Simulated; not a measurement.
SnS

The calculation's input:

```
crystal:
  lattice:
    - [2.074, -5.74, 0.0]
    - [2.074, 5.74, 0.0]
    - [0.0, 0.0, 4.177]
  atoms:
    - { symbol: Sn, position: [0.88, 0.12, 0.25] }
    - { symbol: Sn, position: [0.12, 0.88, 0.75] }
    - { symbol: S, position: [0.651, 0.349, 0.25] }
    - { symbol: S, position: [0.349, 0.651, 0.75] }
basis:
  ecutwfc: 420
kpoints:
  mp_grid: { grid: [8, 8, 8] }
hamiltonian:
  xc: pbesol
scf:
  occupations: { method: gaussian, width: 0.02 }
output:
  forces: true
  stress: true
  eigenvalues: true
  write_density: true
  write_potential: true
  elf: true
  volumetric_format: npy
relax:
  adjacent_minimum: "off"
  f_tol: 0.005
  max_steps: 80
  cell: { stress_tol: 0.05 }
```

Launched as:

```sh
dft run input.yaml --threads 1 --pin off --max-ram 3072MiB --backend cpu --events-out ev --progress --plain --runs-dir out
```

Below, planes, directions and counts refer to the conventional cell (a = 4.04 Å, b = 11.30 Å, c = 4.04 Å, α = 90.00°, β = 90.00°, γ = 90.00°).

The fields are those of the relaxed geometry.

Space group Cmcm.

Method: DFT PBEsol, scalar-relativistic, plane waves, PAW.

> Predict the valence pseudo-density and electron localisation function between the atoms.

Sn–S (2.59 Å): ρ is about 0.42 e/Å³ halfway; the ELF peaks at about 0.85 in the valence shell of S, 0.8 Å from its nucleus, and is about 0.50 at the midpoint.

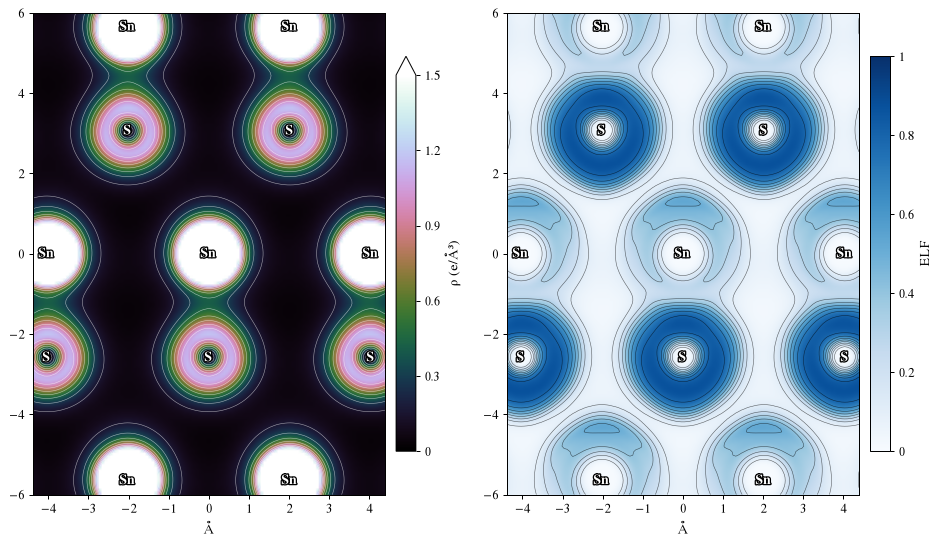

Computed valence pseudo-density and electron localisation function on the (001) plane of the conventional cell, in this order. 

Core electrons are frozen (PAW), and the valence fields are smoothed inside the atomic spheres.
